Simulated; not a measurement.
System: wurtzite MgS, space group P6_3mc, 4 atoms in the cell; unstrained, a = 4.035 Å, c = 6.432 Å (hexagonal axes). The cell is strained along x and y by the value listed, with the other lengths fixed. The atoms are relaxed in each cell. Level of theory: PBEsol, built-in PAW, no spin polarisation, no spin-orbit coupling, 6×6×4 k mesh, 420 eV cutoff, Fermi-Dirac smearing of 0.05 eV.

At 0 % the lowest conduction levels at the points plotted lie 3.28 eV (Γ), 4.50 eV (L), 4.59 eV (M) and 4.78 eV (A) above the valence top at Γ.

Question: How does each level move from 0 % to +4 %?

Answer: Γ falls by 0.48 eV, L falls by 0.15 eV, M falls by 0.27 eV and A falls by 0.52 eV. The lowest is the one at Γ, over the whole range, so among these points the gap stays direct.

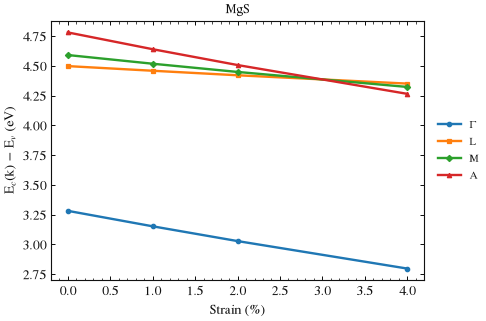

Lowest conduction level at each named k point, counted from the valence-band top at Γ.

```
strain  Γ (eV)  L (eV)  M (eV)  A (eV)  gap on the mesh (eV)
   0 %    3.28    4.50    4.59    4.78                  3.28
  +1 %    3.15    4.46    4.52    4.64                  3.15
  +2 %    3.03    4.42    4.45    4.51                  3.03
  +4 %    2.80    4.35    4.32    4.26                  2.80
```

The PAW data sets were made with another functional. LDA, GGA and most meta-GGA functionals understate gaps. The usual form of MgS is rocksalt.

Run times: 4 timed runs behind this (PBEsol relaxation; inputs of 4 atoms) needed 5 to 6.4 s of wall time each, on 2 threads of Intel Xeon Platinum 8259CL (Skylake/Cascade Lake). Launch command: `dft run input.yaml --threads 2 --pin off --max-ram 5632MiB --backend cpu --events-out ev --progress --plain --runs-dir out`. The hosts were shared, and the program was a development build.
